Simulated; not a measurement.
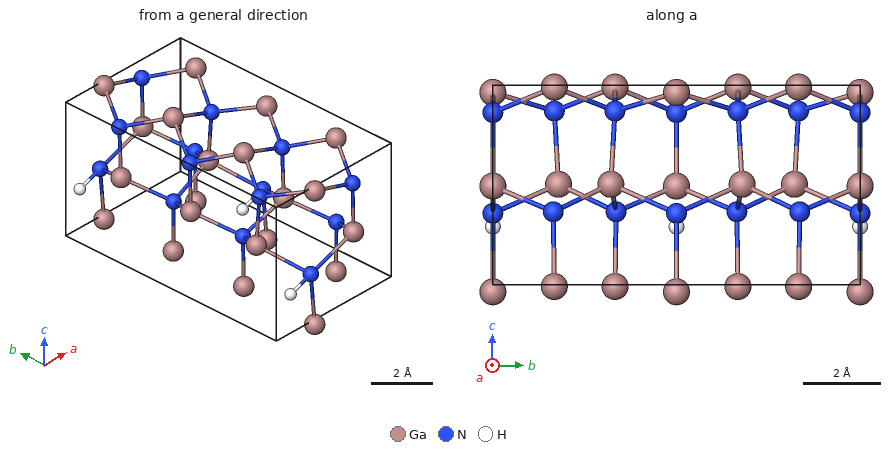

The crystal in a ball-and-stick representation, seen from a general direction and along the a axis. The conventional unit cell is outlined; an atom on or near a face, edge or corner is repeated at each equivalent position.

The box has a = 5.57 Å, b = 9.66 Å, c = 5.24 Å, α = 90.00°, β = 90.00°, γ = 90.00°.

Bonding distances used: Ga–N up to 2.43 Å, H–N up to 1.32 Å (cut-off distances).

**Count the atoms and give the formula.**

Ga6HN6. The cell holds 12 Ga, 2 H, 12 N, counting shared atoms by their share.

**Describe the environment of the H atoms.**

One N at about 1.0 Å.

**How is Ga coordinated?**

Each Ga has four N in a distorted tetrahedral arrangement at about 1.9 to 2.2 Å.

**What kind of network do the bonds form?**

The bonds build a three-dimensional framework.

Origin of the cell: a structure listed in the Materials Project, repeated into a supercell with a point defect put in. Later steps of the study changed the cell or its atoms. The atoms were relaxed in a fixed cell with DFT PBE, scalar-relativistic, plane waves, PAW.

Timing: a run of the PBE relaxation behind this (13 atoms in its input) took 2.3 min of wall time on 4 threads of Arm Neoverse N1, with a peak memory of 0.55 GiB. The host was shared, so the time is rough. The program was a development build.
